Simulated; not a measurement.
System: MgCrF₆.

Space group P1; not relaxed (largest force 0.4 eV/Å); spin-polarised. Net moment 2.0 μB in the 8-atom cell of the calculation; other magnetic orders weren't tried. Effective Hubbard U: 3.7 eV on Cr d. The cell comes from a database of computed structures, not from a measurement.

```xyz
8
Lattice="5.1615 0.0000 0.0000 2.5564 4.4908 0.0000 2.5111 1.5202 4.8209" Properties=species:S:1:pos:R:3 pbc="T T T"
Mg    2.5836    1.4844    2.0525
Cr   10.2127    6.0037    4.8152
F     6.2490    1.5061    3.6354
F     5.7958    4.7821    3.6092
F     7.1087    3.0838    1.0742
F     4.2625    1.2711    1.0639
F     4.0723    4.6522    1.0606
F     3.2134    2.7478    3.6371
```

The calculation used DFT PBE+U, scalar-relativistic, plane waves, PAW.

Which states lie at the band edges, or at the Fermi level if it is a metal?

Answer. It is gapped, with a Kohn–Sham gap of 1.4 eV on the k-point mesh.
The top of the valence band: F 2p (75 %) and Cr 3d (25 %) by Löwdin projection on a minimal orbital set; in space F about 75 %, Cr about 25 % and Mg little.
The bottom of the conduction band: Cr 3d (70 %) and F 2p (30 %) by Löwdin projection on a minimal orbital set; in space Cr about 65 %, F about 35 % and Mg little.

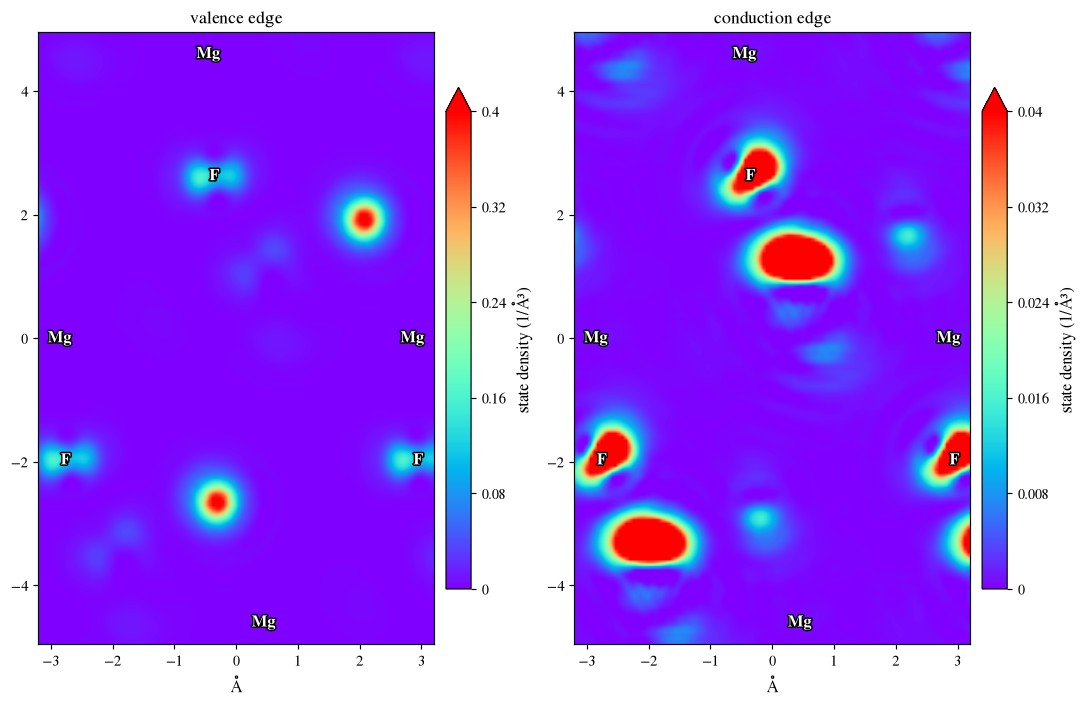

Computed densities of these states (windows −0.6 to 0.0 eV and +1.4 to +2.0 eV about the valence-band maximum) on the (111) plane of the conventional cell.

Core electrons are frozen (PAW), so the fields are smoothed inside the atomic spheres.

The run took 7.9 min on 2 threads of AMD EPYC (Zen 3), on a shared host, peak memory 2.6 GiB.
